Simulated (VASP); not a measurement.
## Energy of Ti along an even scaling of the cell

System: Ti (P6/mmm, 3 atoms in the cell).
Method: Kohn-Sham DFT of a periodic cell, PBEsol, VASP PAW PBE potentials, recommended, no spin polarisation (VASP 6.6.1).

The 7 runs differ only in the geometry, by an even scaling of the cell at fixed fractional positions. The structure derives from a Materials Project entry.

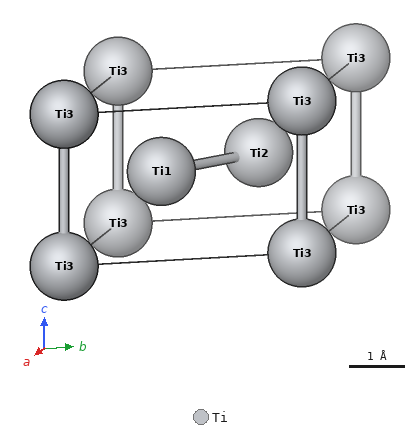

Figure 1. The structure of run 4 (ball-and-stick view of the cell of the calculation, seen slightly off an axis; atoms are numbered from 1 in the order of the input). An atom can appear more than once, as a periodic image.

### INCAR of run 4
```
PREC = Accurate
ENCUT = 520
EDIFF = 1E-7
ISMEAR = -1
SIGMA = 0.05
LREAL = False
LASPH = True
NELM = 60
ALGO = Normal
ISIF = 2
LWAVE = False
LCHARG = False
GGA = PS
NBANDS = 25
```

### KPOINTS of run 4
```
Automatic mesh
0
Gamma
  7 7 9
```

### POSCAR of run 4
```
Ti
1.0
    4.5673748306      0.0000000000      0.0000000000
   -2.2836874153      3.9554626319      0.0000000000
    0.0000000000      0.0000000000      2.8262442700
Ti
3
Direct
    0.6666666667      0.3333333333      0.5000000000
    0.3333333333      0.6666666667      0.5000000000
    0.0000000000      0.0000000000      0.0000000000
```

Command:
```bash
cat potpaw_PBE.64/Ti_sv/POTCAR > POTCAR
mpirun -np 1 vasp_std > vasp.out
```

Run 5 differs from it as follows:
```diff
-    4.5673748306      0.0000000000      0.0000000000
-   -2.2836874153      3.9554626319      0.0000000000
-    0.0000000000      0.0000000000      2.8262442700
+    4.5976232276      0.0000000000      0.0000000000
+   -2.2988116138      3.9816585121      0.0000000000
+    0.0000000000      0.0000000000      2.8449616649
```

### Results, with one run withheld

```tsv
run	volume per atom (Å³)	free energy per atom, from the lowest run given (meV)	pressure (GPa)
1	15.999	4.41	3.36
2	16.339	0.00	0.70
3	16.679	0.99	−1.72
4	17.020	6.90	−3.93
5	17.360	?	?
6	17.701	31.73	−7.76
7	18.041	49.87	−9.42
```

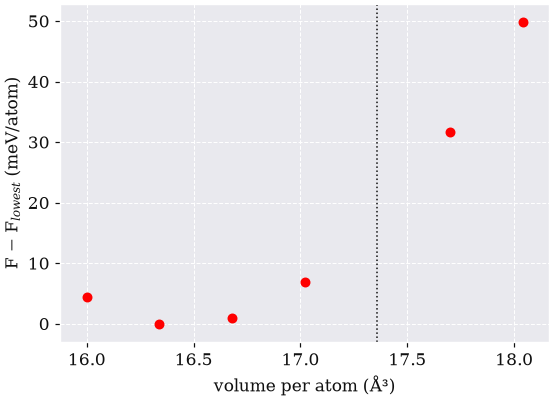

Figure 2. Free energy per atom of the runs given; the dotted line marks run 5.

Fit the runs given and predict run 5.

A cubic polynomial in V^(−2/3) (the Birch–Murnaghan form), fitted to the 6 runs given, misses them by under 0.01 meV per atom. With x = V^(−2/3) − 0.15162 Å⁻², it reads F = 5.0534 − 3506.6 x + 5.8281e+05 x² − 8.1537e+05 x³ (meV per atom). At run 5 it gives 17.26 meV per atom, and the run itself gives 17.28. The slope of the fit gives a pressure −dF/dV of −5.87 GPa there, and the run prints −5.93 GPa. The two needn't agree exactly: the fit is approximate, and the printed stress carries an error of its own. The fit has its minimum at 16.443 Å³ per atom, where V d²F/dV² gives 119 GPa. Cell shape and fractional positions are held, so this is the stiffness under even scaling; the relaxed bulk modulus wasn't computed.

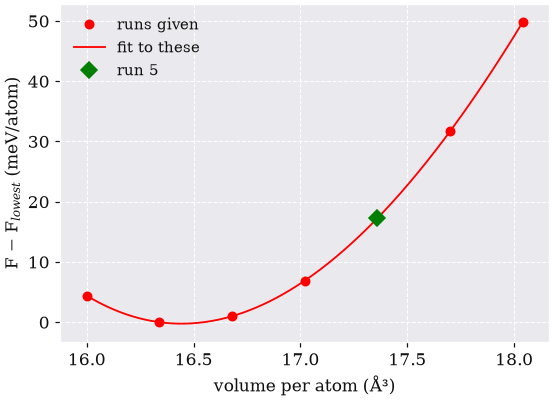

Figure 3. The fit and the withheld run.

### OSZICAR and lines of OUTCAR (run 5)
```
N       E                     dE             d eps       ncg     rms          rms(c)
DAV:   1     0.430392267315E+03    0.43039E+03   -0.18737E+04  2000   0.178E+03
DAV:   2     0.200818167632E+02   -0.41031E+03   -0.40376E+03  2028   0.516E+02
DAV:   3    -0.250286350034E+02   -0.45110E+02   -0.44121E+02  3759   0.147E+02
DAV:   4    -0.285106356886E+02   -0.34820E+01   -0.34638E+01  2805   0.367E+01
DAV:   5    -0.286792470099E+02   -0.16861E+00   -0.16854E+00  3172   0.681E+00    0.154E+01
DAV:   6    -0.250244566976E+02    0.36548E+01   -0.13130E+01  2464   0.340E+01    0.361E+00
DAV:   7    -0.250009944114E+02    0.23462E-01   -0.14350E+00  3170   0.836E+00    0.254E+00
DAV:   8    -0.250458089129E+02   -0.44815E-01   -0.56294E-01  2881   0.642E+00    0.257E+00
DAV:   9    -0.250308915398E+02    0.14917E-01   -0.28985E-01  2819   0.595E+00    0.876E-01
DAV:  10    -0.250179643528E+02    0.12927E-01   -0.80454E-02  2827   0.255E+00    0.998E-02
DAV:  11    -0.250186357218E+02   -0.67137E-03   -0.73084E-03  2829   0.655E-01    0.140E-01
DAV:  12    -0.250187654531E+02   -0.12973E-03   -0.39674E-04  2797   0.166E-01    0.670E-02
DAV:  13    -0.250187283072E+02    0.37146E-04   -0.24183E-04  2911   0.123E-01    0.726E-03
DAV:  14    -0.250187274371E+02    0.87012E-06   -0.11174E-05  2636   0.370E-02    0.310E-03
DAV:  15    -0.250187277709E+02   -0.33378E-06   -0.71721E-07  2804   0.930E-03    0.193E-03
DAV:  16    -0.250187278746E+02   -0.10380E-06   -0.27219E-07  1956   0.442E-03    0.537E-04
DAV:  17    -0.250187278791E+02   -0.44110E-08   -0.24600E-08  1221   0.179E-03
   1 F= -.25018728E+02 E0= -.25007498E+02  d E =-.224593E-01
[... from OUTCAR:]
  free energy    TOTEN  =       -25.01872788 eV
  energy without entropy =      -24.99626857  energy(sigma->0) =      -25.00749822
 E-fermi :   8.0936     XC(G=0): -11.6367     alpha+bet :-16.1815
  free  energy   TOTEN  =       -25.0187278791 eV
  energy  without entropy=      -24.9962685687  energy(sigma->0) =      -25.00749822
```

Wall time of the runs with 3 atoms in the input: PBEsol equation of state (5 runs), 32 to 34 s each; PBEsol single point, 35 s. They ran on one MPI rank of Intel Xeon Platinum 8559C (Emerald Rapids). Each time covers all that its run computed. The hosts were shared, so the times are rough.
